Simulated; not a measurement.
**What a change does: band-structure calculation on AlGa₃N₄**

System: AlGa₃N₄ (8 atoms in the cell).
Method of the first run: DFT, PBE, plane waves, PAW, no spin polarisation.

The structure derives from a Materials Project entry. The geometry comes from this level: r2SCAN. Text and figures count atoms from 1; the logs count them from 0 in places.

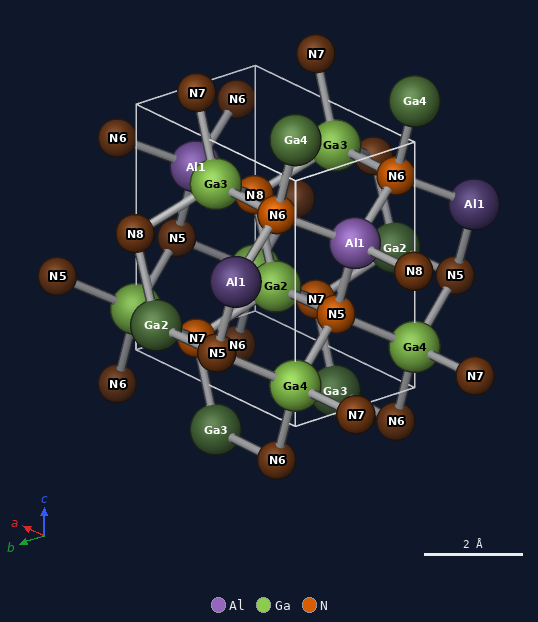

Figure 1. The structure as given in the input (ball-and-stick view of the cell of the calculation, seen at an oblique angle; neighbours outside the cell are drawn fainter; atoms are numbered from 1 in the order of the input). An atom can appear more than once, as a periodic image. Near neighbours in the periodic cell (some may lie outside the picture): Al has 4 N at 1.89 to 1.90 Å; Ga has 4 N at 1.94 to 1.96 Å; N has 1 Al at 1.89 to 1.90 Å and 3 Ga at 1.94 to 1.95 Å; N has 2 Al at 1.90 Å and 2 Ga at 1.96 Å; N has 4 Ga at 1.94 to 1.95 Å.

**The input, the first run**
```yaml
crystal:
  lattice:
    - [5.1388120954, 0.0, 9.09432e-05]
    - [0.0, 3.1634480342, 0.0]
    - [-0.0036157255, 0.0, 5.4771088324]
  atoms:
    - { symbol: Al, position: [0.0005546371, 0.5, 0.6672909968] }
    - { symbol: Ga, position: [0.4991812418, 0.5, 0.3350524079] }
    - { symbol: Ga, position: [0.4992311979, 0.0, 0.8314664861] }
    - { symbol: Ga, position: [0.9998991382, 0.0, 0.1661995889] }
    - { symbol: "N", position: [0.1194217578, 0.5, 0.3406022585] }
    - { symbol: "N", position: [0.1173154928, 0.0, 0.8259313606] }
    - { symbol: "N", position: [0.6202620998, 0.0, 0.1661888855] }
    - { symbol: "N", position: [0.6317344446, 0.5, 0.6672690157] }
kpoints:
  mp_grid: { grid: [6, 8, 6] }
  band_path:
    path:
      - [0.0, 0.0, 0.0]
      - [0.0, 0.5, 0.0]
      - [0.0, 0.5, 0.5]
      - [0.0, 0.0, 0.5]
      - [-0.5, 0.0, 0.5]
      - [-0.5, 0.5, 0.5]
      - [-0.5, 0.5, 0.0]
      - [-0.5, 0.0, 0.0]
    npoints: 1
hamiltonian:
  xc: pbe
scf:
  occupations: { method: fixed }
  n_extra_bands: 6
output:
  forces: true
  stress: true
  eigenvalues: true
```

Launched with:
```bash
dft run input.yaml --threads 2 --pin off --max-ram 3686MiB --backend cpu --events-out ev --progress --plain --runs-dir out
```

Hardware: 2 threads of Arm Neoverse V2, 24 GiB of memory available, shared host.

**Output, shortened to warnings, some set-up lines, iterations and results (the first run)**
```
Basis set: ecut = 420 eV, 1745 PW (Γ), exchange–correlation on 72×48×80 points (8 copies of the dense FFT grid, shifted against one another)
Symmetry: 2 space group operations
k-points: 100 of 288 (time reversal used)
Initial density: superposition of atomic densities (neutral atoms: chi_scale 0, normalization atom), corrected by the library's trained network
[...]
SCF iter   1: F=—  HF=-13427.923336 eV  |F-HF|=—  |Δ(HF+E_count)|=         —  Δρ=1.32e-3  dr2=2.57e-3  ethr=1.77e-3  ⟨swp⟩=4.8  Hψ=12593  notcnv=0  defer=358
SCF iter   2: F=—  HF=-13427.923414 eV  |F-HF|=—  |Δ(HF+E_count)|=   7.82e-5  Δρ=6.76e-4  dr2=5.65e-4  ethr=4.14e-6  ⟨swp⟩=2.1  Hψ=7808  notcnv=0  defer=400
SCF iter   3: F=—  HF=-13427.923510 eV  |F-HF|=—  |Δ(HF+E_count)|=   9.56e-5  Δρ=2.80e-4  dr2=1.62e-4  ethr=9.11e-7  ⟨swp⟩=3.0  Hψ=6828  notcnv=0  defer=400
SCF iter   4: F=—  HF=-13427.923505 eV  |F-HF|=—  |Δ(HF+E_count)|=   4.69e-6  Δρ=8.49e-5  dr2=1.05e-5  ethr=2.61e-7  ⟨swp⟩=2.0  Hψ=6351  notcnv=0  defer=383
SCF iter   5: F=—  HF=-13427.923428 eV  |F-HF|=—  |Δ(HF+E_count)|=   7.71e-5  Δρ=5.50e-5  dr2=2.04e-6  ethr=1.70e-8  ⟨swp⟩=2.0  Hψ=6604  notcnv=0  defer=213
SCF iter   6: F=—  HF=-13427.923429 eV  |F-HF|=—  |Δ(HF+E_count)|=   6.04e-7  Δρ=1.66e-5  dr2=2.40e-7  ethr=3.29e-9  ⟨swp⟩=2.0  Hψ=6372  notcnv=0  defer=214
SCF iter   7: F=-13427.923429 eV  HF=-13427.923429 eV  |F-HF|=1.25e-8  |Δ(HF+E_count)|=   8.77e-8  Δρ=5.69e-6  dr2=2.40e-8  ethr=1.61e-10  ⟨swp⟩=10.5  Hψ=17242  notcnv=0
SCF 1 converged in 7 iterations: F = -13427.923429 eV  dr2 = 2.40e-8
NSCF: frozen V_eff on 8 k-points
SCF converged after 7 iterations
Free energy (F): -13427.923429 eV
Harris-Foulkes:  -13427.923429 eV  (|F-HF|=1.25e-8)
Internal energy: -13427.923429 eV  (E = F + TS)
E sigma→0 (E₀):  -13427.923429 eV
Fermi energy:    9.170300 eV
--- Per-component energies (eV) ---
  E_band       = -8.994381
  E_kinetic    = 901.946665
  E_local      = -6604.463605  (includes V_loc(G=0)·N_el)
  E_nonlocal   = 1478.859735
  E_hartree    = 3030.605529
  E_xc         = -488.591662
  E_vxc        = -510.882101  (∫ρ·V_xc dr)
  E_paw        = -6956.437803  (= ΣΔE_a)
  E_vpaw       = -1335.671260  (= ΣTr[D̂ρ^β])
  E_aug_tail   = 0.000176  (compensation charges beyond the density's cutoff)
  E_ewald      = -4789.842465
  E_smearing   = -0.000000  (= −TS)
  E_closure    = 0.000000  (closes the sum)
  Σ components = -13427.923429   (vs F -13427.923429, Δ=0.00e0)
--- Forces (eV/Å), atoms counted from 1 ---
  atom   1  Al     0.00827487     0.00000000     0.00721005
  atom   2  Ga    -0.00830279     0.00000000     0.00869852
  atom   3  Ga    -0.01763266     0.00000000    -0.00986247
  atom   4  Ga    -0.00110034     0.00000000    -0.00866825
  atom   5  N     -0.02146045    -0.00000000     0.07162383
  atom   6  N     -0.04560640    -0.00000000    -0.06972417
  atom   7  N      0.00468014     0.00000000    -0.00319372
  atom   8  N      0.08112548     0.00000000     0.00393026
  max |Σ_I F_I| component: 2.22e-5 eV/Å
--- Stress (GPa, compression-positive) ---
        5.872520       0.000000       0.000409
        0.000000       5.821759      -0.000000
        0.000444      -0.000000       5.805286
  P = ⅓ Tr σ = 5.8332 GPa (58.332 kbar)
```

For the second run the input was changed thus:
```diff
-  xc: pbe
+  xc: r2scan
```

What does this change do to the results?

The total energies belong to different methods, so their difference says nothing on which is more stable or more accurate. The gap on the mesh goes from 2.43 to 2.89 eV. The pressure goes from 5.83 to 0.00 GPa. The largest force goes from 0.083 to 0.001 eV/Å. The functional changes from PBE to r2SCAN. The SCF takes 8 iterations against 7. The default cutoff goes from 420 to 500 eV with the change. The plane waves at Γ go from 1745 to 2239. On the same kind of shared host the second run took about 2.2 times as long.

**Output, shortened to warnings, some set-up lines, iterations and results (the second run)**
```
Basis set: ecut = 500 eV, 2239 PW (Γ), exchange–correlation on 160×96×160 points (64 copies of the dense FFT grid, shifted against one another)
Symmetry: 2 space group operations
k-points: 100 of 288 (time reversal used)
Initial density: superposition of atomic densities (neutral atoms: chi_scale 0, normalization atom), corrected by the library's trained network
[...]
SCF iter   1: F=—  HF=-13457.455645 eV  |F-HF|=—  |Δ(HF+E_count)|=         —  Δρ=1.13e-2  dr2=5.20e-2  dr2_τ=4.40e-1  ethr=1.77e-3  ⟨swp⟩=4.7  Hψ=12720  notcnv=0  defer=358
SCF iter   2: F=—  HF=-13457.620049 eV  |F-HF|=—  |Δ(HF+E_count)|=   1.64e-1  Δρ=5.60e-3  dr2=1.95e-2  dr2_τ=4.97e-4  ethr=8.38e-5  ⟨swp⟩=3.0  Hψ=8026  notcnv=0  defer=400
SCF iter   3: F=—  HF=-13457.618141 eV  |F-HF|=—  |Δ(HF+E_count)|=   1.91e-3  Δρ=3.44e-3  dr2=5.23e-3  dr2_τ=2.07e-4  ethr=3.14e-5  ⟨swp⟩=2.8  Hψ=6204  notcnv=0  defer=400
SCF iter   4: F=—  HF=-13457.617785 eV  |F-HF|=—  |Δ(HF+E_count)|=   3.56e-4  Δρ=3.15e-4  dr2=7.64e-5  dr2_τ=2.58e-5  ethr=8.44e-6  ⟨swp⟩=2.6  Hψ=5991  notcnv=0  defer=400
SCF iter   5: F=—  HF=-13457.617816 eV  |F-HF|=—  |Δ(HF+E_count)|=   3.16e-5  Δρ=1.59e-4  dr2=1.47e-5  dr2_τ=1.71e-6  ethr=1.23e-7  ⟨swp⟩=2.0  Hψ=6631  notcnv=0  defer=356
SCF iter   6: F=—  HF=-13457.617822 eV  |F-HF|=—  |Δ(HF+E_count)|=   5.79e-6  Δρ=6.33e-5  dr2=4.20e-6  dr2_τ=5.59e-7  ethr=2.38e-8  ⟨swp⟩=2.0  Hψ=6621  notcnv=0  defer=379
SCF iter   7: F=—  HF=-13457.617821 eV  |F-HF|=—  |Δ(HF+E_count)|=   8.05e-7  Δρ=1.56e-5  dr2=2.19e-7  dr2_τ=1.89e-8  ethr=6.77e-9  ⟨swp⟩=2.0  Hψ=4890  notcnv=0  defer=382
SCF iter   8: F=-13457.617821 eV  HF=-13457.617821 eV  |F-HF|=4.68e-8  |Δ(HF+E_count)|=   5.46e-8  Δρ=8.98e-6  dr2=7.74e-8  dr2_τ=3.84e-9  ethr=1.61e-10  ⟨swp⟩=11.2  Hψ=18096 …
SCF 1 converged in 8 iterations: F = -13457.617821 eV  dr2 = 7.74e-8
NSCF: frozen V_eff on 8 k-points
SCF converged after 8 iterations
Free energy (F): -13457.617821 eV
Harris-Foulkes:  -13457.617821 eV  (|F-HF|=4.68e-8)
Internal energy: -13457.617821 eV  (E = F + TS)
E sigma→0 (E₀):  -13457.617821 eV
Fermi energy:    8.900967 eV
--- Per-component energies (eV) ---
  E_band       = -45.068566
  E_kinetic    = 902.093327
  E_local      = -6615.514479  (includes V_loc(G=0)·N_el)
  E_nonlocal   = 1483.787960
  E_hartree    = 3042.843389
  E_xc         = -464.203712
  E_vxc        = -550.103826  (∫ρ·V_xc dr)
  E_paw        = -7014.644213  (= ΣΔE_a)
  E_vpaw       = -1380.947149  (= ΣTr[D̂ρ^β])
  E_aug_tail   = -0.000053  (compensation charges beyond the density's cutoff)
  E_vtau       = 29.921712  (kinetic-family band-sum trace: ∫τ·v_τ [+ j·A + Jᵃ·Aᵃ] dr)
  E_ewald      = -4789.842465
  E_core_change = -2.137576  (= ΣΔE_core)
  E_smearing   = -0.000000  (= −TS)
  E_closure    = 0.000000  (closes the sum)
  Σ components = -13457.617821   (vs F -13457.617821, Δ=0.00e0)
--- Forces (eV/Å), atoms counted from 1 ---
  atom   1  Al    -0.00040215     0.00000000    -0.00002883
  atom   2  Ga    -0.00039368     0.00000000     0.00041937
  atom   3  Ga     0.00013792     0.00000000    -0.00067409
  atom   4  Ga    -0.00095482     0.00000000    -0.00025120
  atom   5  N      0.00005341    -0.00000000     0.00095769
  atom   6  N      0.00020364    -0.00000000    -0.00076078
  atom   7  N     -0.00020594     0.00000000     0.00004411
  atom   8  N      0.00133436     0.00000000     0.00028075
  max |Σ_I F_I| component: 2.27e-4 eV/Å
--- Stress (GPa, compression-positive) ---
        0.008243       0.000000       0.000137
        0.000000      -0.006856       0.000000
        0.000074       0.000000      -0.009818
  P = ⅓ Tr σ = -0.0028 GPa (-0.028 kbar)
```

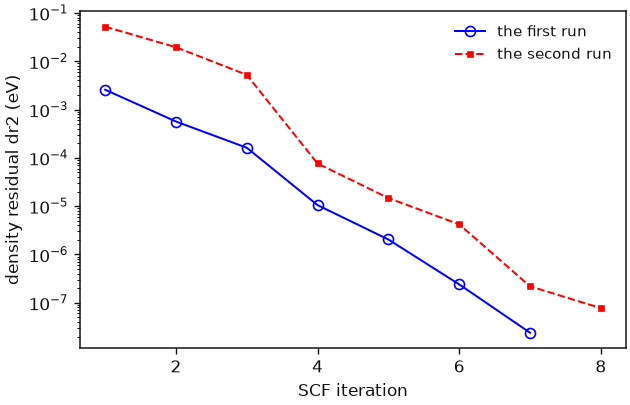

Figure 2. Convergence of the two runs: density residual dr2 against the SCF iteration. The first run takes 7 iterations in all, and the second run takes 8.

**The two runs side by side**

| quantity | the first run | the second run |
| --- | --- | --- |
| outcome | converged | converged |
| free energy per atom (eV) | −1678.4904 | −1682.2022 |
| gap on the mesh (eV) | 2.43 | 2.89 |
| pressure (GPa) | 5.83 | 0.00 |
| largest force (eV/Å) | 0.083 | 0.001 |
| SCF iterations | 7 | 8 |
| irreducible k-points | 100 | 100 |
| plane waves at Γ | 1745 | 2239 |
| wall time (shared host) | 21 s | 45 s |

For the first run: The cell is under a pressure of 5.8 GPa at this level, so it is not at its volume of zero pressure.
